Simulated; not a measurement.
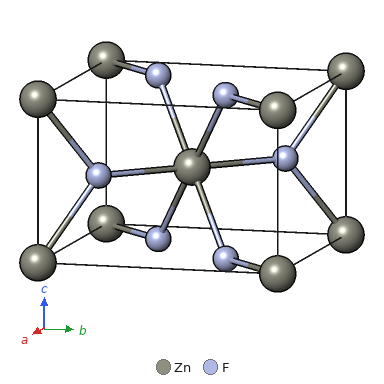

System: ZnF₂, space group P4_2/mnm (No. 136). The picture shows the conventional cell.

Starting cell:
```cif
data_structure
_symmetry_space_group_name_H-M 'P 1'
_symmetry_Int_Tables_number 1
_cell_length_a 4.7021
_cell_length_b 4.7021
_cell_length_c 3.1284
_cell_angle_alpha 90.000
_cell_angle_beta 90.000
_cell_angle_gamma 90.000
_cell_volume 69.17
loop_
_atom_site_label
_atom_site_type_symbol
_atom_site_fract_x
_atom_site_fract_y
_atom_site_fract_z
_atom_site_occupancy
Zn1 Zn 0.00000 0.00000 0.00000 1
Zn2 Zn 0.50000 0.50000 0.50000 1
F1 F 0.30322 0.30322 0.00000 1
F2 F 0.19678 0.80322 0.50000 1
F3 F 0.69678 0.69678 0.00000 1
F4 F 0.80322 0.19678 0.50000 1
```

Input of one of the runs behind the figure:
```
crystal:
  lattice:
    - [4.7048, 0.0, 0.0]
    - [0.0, 4.7048, 0.0]
    - [0.0, 0.0, 3.1338]
  atoms:
    - { symbol: Zn, position: [0.0, 0.0, 0.0] }
    - { symbol: Zn, position: [0.5, 0.5, 0.5] }
    - { symbol: F, position: [0.3024, 0.3024, 0.0] }
    - { symbol: F, position: [0.1976, 0.8024, 0.5] }
    - { symbol: F, position: [0.6976, 0.6976, 0.0] }
    - { symbol: F, position: [0.8024, 0.1976, 0.5] }
basis:
  ecutwfc: 500
kpoints:
  mp_grid: { grid: [6, 6, 8] }
hamiltonian:
  xc: r2scan
scf:
  occupations: { method: gaussian, width: 0.02 }
output:
  forces: true
  stress: true
  eigenvalues: true
relax:
  adjacent_minimum: "off"
  f_tol: 0.005
  max_steps: 80
  cell: { stress_tol: 0.05 }
```

Command:
```bash
dft run input.yaml --threads 2 --pin off --max-ram 5120MiB --backend cpu --events-out ev --progress --plain --runs-dir out
```

Calculation: third-order Birch-Murnaghan fit to density functional energies at scaled volumes of the given relaxed cell, shape and atoms relaxed at each volume (as far as symmetry leaves them free); energies count from the fitted minimum; plane waves with PAW datasets, Γ-centred k mesh. Level: r2SCAN, no spin polarisation.

```json
{"setting": "wave cutoff", "value": "500 eV"}
{"setting": "k mesh", "value": "6×6×8"}
{"setting": "occupations", "value": "Gaussian"}
{"setting": "smearing width", "value": "0.02 eV"}
```

Predict the energy above the minimum, pressure and gap on the k mesh against volume. The volume takes the values 10.145, 10.490, 10.836, 11.182, 11.528, 11.874, 12.220, 12.681 Å³/atom.

A third-order Birch–Murnaghan fit gives V0 = 11.53 Å³/atom, B0 = 114 GPa and B′ = 5.3. The energy above the minimum is 77.2 meV/atom at volume 10.145 Å³/atom and 33.3 meV/atom at 12.681 Å³/atom; the lowest computed point is at volume 11.528 Å³/atom (−0.1 meV/atom). The pressure falls from 20.21 GPa at volume 10.145 Å³/atom to −8.16 GPa at 12.681 Å³/atom, and changes sign near 11.53 Å³/atom. The gap on the k mesh stays open and runs from 4.439 eV at volume 10.145 Å³/atom to 4.223 eV at 12.681 Å³/atom.

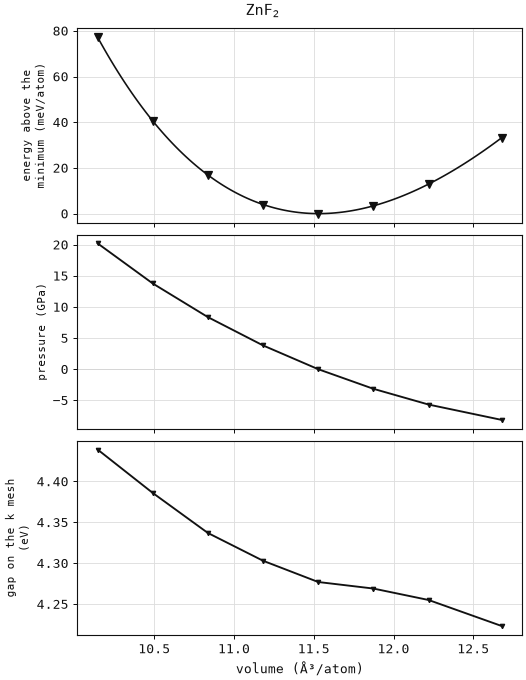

Wall times with 6 atoms in the input, where recorded: r2SCAN cell relaxation, 91 s; r2SCAN fixed-volume relaxation (7 runs), 70 s to 2.1 min each. They ran on 2 threads of AMD EPYC (Zen 3). This isn't a like-for-like benchmark. The hosts were shared, and the program was a development build.
